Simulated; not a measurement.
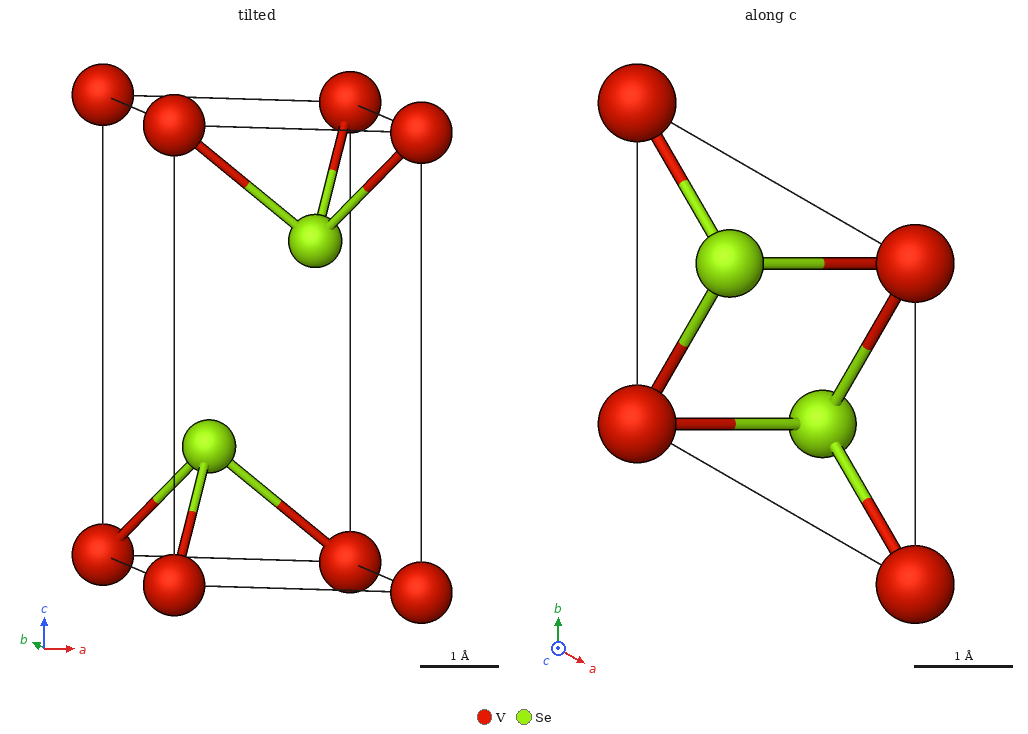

Shown here is a ball-and-stick view of the crystal, taken slightly off an axis and along the c axis. Atoms at the boundary of the conventional unit cell (the box) are drawn once for each face, edge or corner they touch. Cell: a = 3.29 Å, b = 3.29 Å, c = 5.99 Å, α = 90.00°, β = 90.00°, γ = 120.00°.

It derives from a structure as deposited in the Crystallography Open Database. Earlier steps of the study may have refined or changed the cell and positions. It went into a calculation with the program.

**Summary of the structure:**

The formula is VSe$_{2}$. The lattice is primitive hexagonal and the space group P-3m1 (No. 164). Its structure type: cadmium iodide (CdI₂, 1T) type. Content of the cell: 1 V, 2 Se (Z = 1). Each V atom is coordinated by six Se in a distorted octahedral arrangement at about 2.5 Å. About every Se there are three V in a trigonal pyramidal arrangement at about 2.5 Å. Some metal-metal contacts may not be counted. The contacts within bonding distance build VSe2 layers parallel to (001).

The numbers come from DFT PBE+D3(BJ), scalar-relativistic, plane waves, PAW, using plane waves up to 420 eV, k-points on a 15×15×8 grid, Gaussian smearing of 0.1 eV, no spin polarisation.

**Is the electronic structure metallic or gapped?**

No gap: in this calculation bands cross the Fermi level.

**Give the Bader charge of each element.**

V +1.24 e; Se -0.62 e.

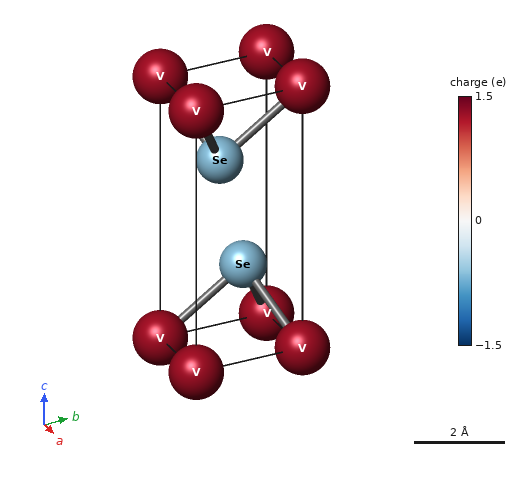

The atoms coloured by those charges. The run's cell of 3 atoms is drawn.

**Does the calculation find this structure at rest?**

Yes. All forces vanish to within 0.01 eV/Å. The pressure is 0.0 GPa, close to zero.

Cost: a run of the calculation behind this (3 atoms in its input, 2 SCF iterations) took 70 s of wall time on one thread of Arm Neoverse V1. The command was `dft run input.yaml --threads 1 --pin off --max-ram 2560MiB --backend cpu --events-out ev --progress --plain --runs-dir out`. The host was shared with other jobs. The program was a development build.
